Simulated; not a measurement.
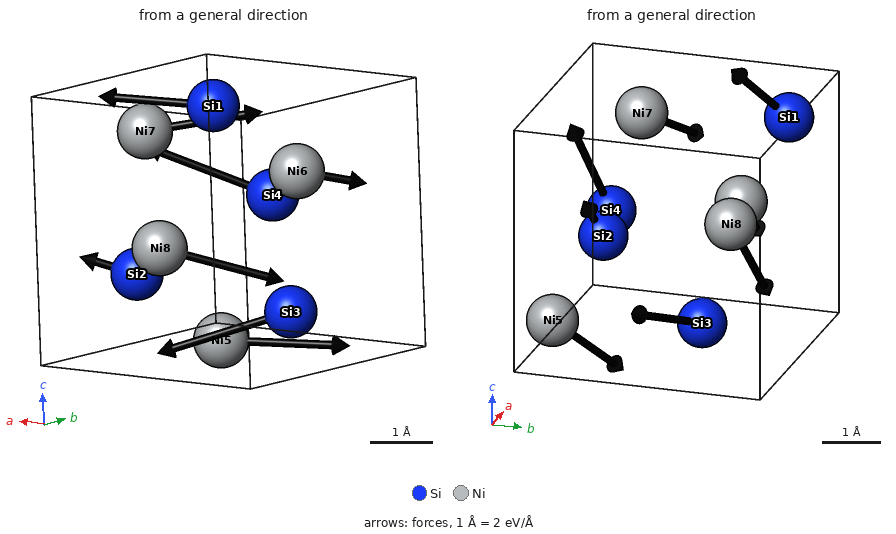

The image is a spheres-only drawing of a crystal, viewed from two general directions. Thin lines show the simulation cell, with boundary atoms drawn in all their periodic places. The arrows are the computed forces on the atoms.

System: SiNi. The calculation used DFT PBEsol, scalar-relativistic, plane waves, PAW, with wavefunction cutoff 420 eV, the zone sampled with 10×10×10 points, Gaussian smearing of 0.15 eV, no spin polarisation (a spin-restricted run, not always the ground state).

> Would an optimiser stop at this geometry?

No. The atoms still feel forces of up to about 3.8 eV/Å, far above a usual threshold of 0.01 to 0.03 eV/Å.

> Mean force by element?

Mean magnitudes: about Si 2.9 eV/Å, Ni 2.9 eV/Å.

Its origin is a structure as deposited in the Crystallography Open Database. The cell was then strained or its atoms displaced on purpose. It went into a calculation with the program.

Timing: the PBEsol single point behind this (8 atoms in its input) needed 2.6 min of wall time on 2 threads of Intel Xeon Platinum 8259CL (Skylake/Cascade Lake), with a peak memory of 1.7 GiB. The host was shared, and the program was a development build.
